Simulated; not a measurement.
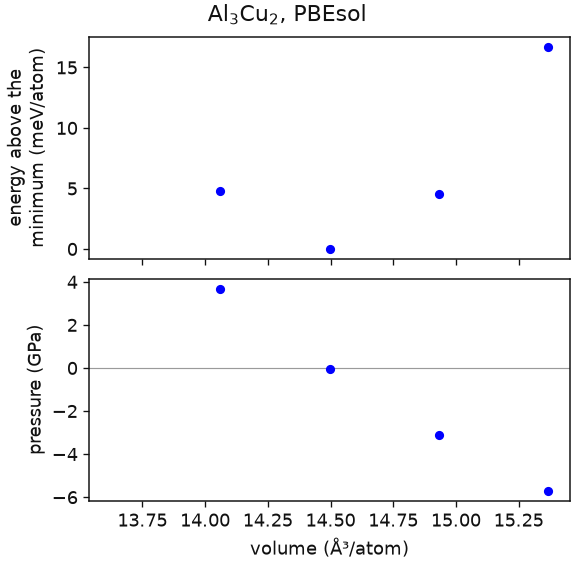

The plot gives the computed energy above the minimum and pressure against volume for Al₃Cu₂, space group P-3m1 (No. 164).

Cell as given: a = 4.099 Å, b = 4.099 Å, c = 4.982 Å, α = 90.00°, β = 90.00°, γ = 120.00°; 5 atoms.

Computed with an electronic-structure code: third-order Birch-Murnaghan fit to density functional energies at scaled volumes of the given relaxed cell, shape and atoms relaxed at each volume (as far as symmetry leaves them free); energies count from the fitted minimum; plane waves with PAW datasets, Γ-centred k mesh. Level: PBEsol, no spin polarisation.

```tsv
setting	value
wave cutoff	420 eV
k mesh	12×12×8
occupations	Gaussian
smearing width	0.1 eV
```

The point at volume 13.626 Å³/atom is left out of the plot. What does the calculation give there?

```csv
volume (Å³/atom),energy above the minimum (meV/atom),pressure (GPa)
13.626,20.5,8.08
```

Run times: 5 of the runs behind this (inputs of 5 atoms) took 27 to 79 s of wall time each (median 69 s), on one thread of AMD EPYC 9R45 (Zen 5) or Intel Xeon Platinum 8259CL (Skylake/Cascade Lake). The hosts were shared with other jobs. The program was a development build.
